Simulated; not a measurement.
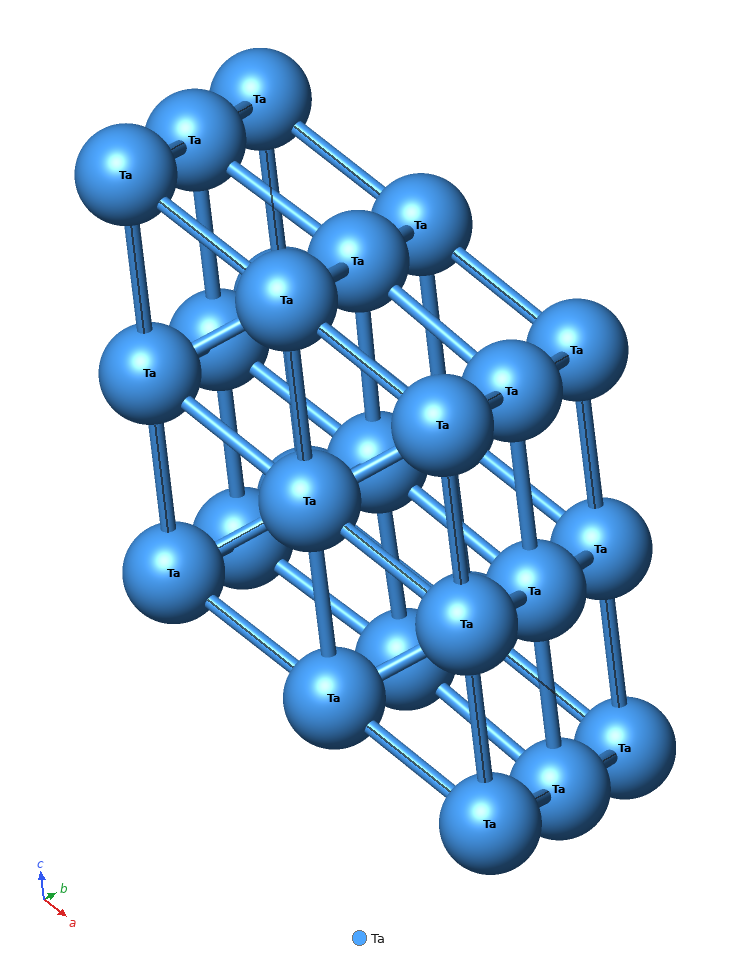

A ball-and-stick rendering, viewed slightly off an axis. The parallelepiped is the unit cell.

The element is tantalum. The cell has no symmetry but its translations (space group P1). It is a distorted form of a body-centred cubic structure, space group Im-3m (No. 229) within 0.45 Å: body-centred cubic (W type). The cell holds eight atoms.

The structure comes from a structure as deposited in the Crystallography Open Database. The cell was then strained or its atoms displaced on purpose. It was the input of a calculation with the program.

At this level of theory the cell isn't at rest (stretched, at -8 GPa), so its distances can differ from those at equilibrium, the more so the softer the solid.

Cost: the PBE single point behind this (8 atoms in its input) took 3 min (wall time) on 2 threads of Intel Xeon Platinum 8259CL (Skylake/Cascade Lake), with a peak memory of 3 GiB. The host was shared, so the time is rough. The program was a development build.
